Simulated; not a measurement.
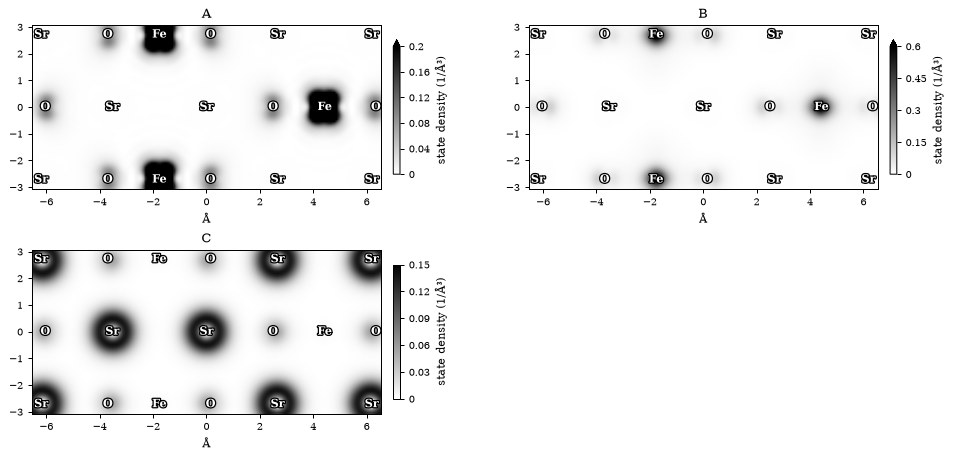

Sr2FeO4: densities of the states in three energy windows, on the (11̄0) plane of the conventional cell.

Space group I4/mmm; the calculation finds a residual pressure of about −4 GPa at this fixed cell; spin-polarised. It comes out metallic at this level (no Hubbard term), which in such compounds can be an artefact. Net moment 3.4 μB in the 7-atom cell of the calculation; other magnetic orders weren't tried. The cell comes from a database of computed structures, not from a measurement.

The calculation used an electronic-structure code, DFT PBEsol, scalar-relativistic, plane waves, PAW.

In a PAW calculation such maps are meaningful between the atoms, not at the nuclei.

> Match the panels to the energy ranges (zero at the Fermi level): −15.9 to −14.7 eV, −7.4 to −4.9 eV and −0.25 to +0.25 eV.

Panel A: −0.25 to +0.25 eV, the states at the Fermi level, mainly Fe 3d (70 %) and O 2p (25 %).
Panel B: −7.4 to −4.9 eV, the lower third of the occupied valence band, mainly O 2p (60 %) and Fe 3d (35 %).
Panel C: −15.9 to −14.7 eV, a separate group of bands (semicore or deep states), mainly Sr 4p (90 %) and O 2s (10 %).
The characters are Löwdin shares on a minimal set of atomic orbitals.

The run took 25 s on 2 threads of Arm Neoverse N1, with other jobs on the host, peak memory 0.56 GiB.
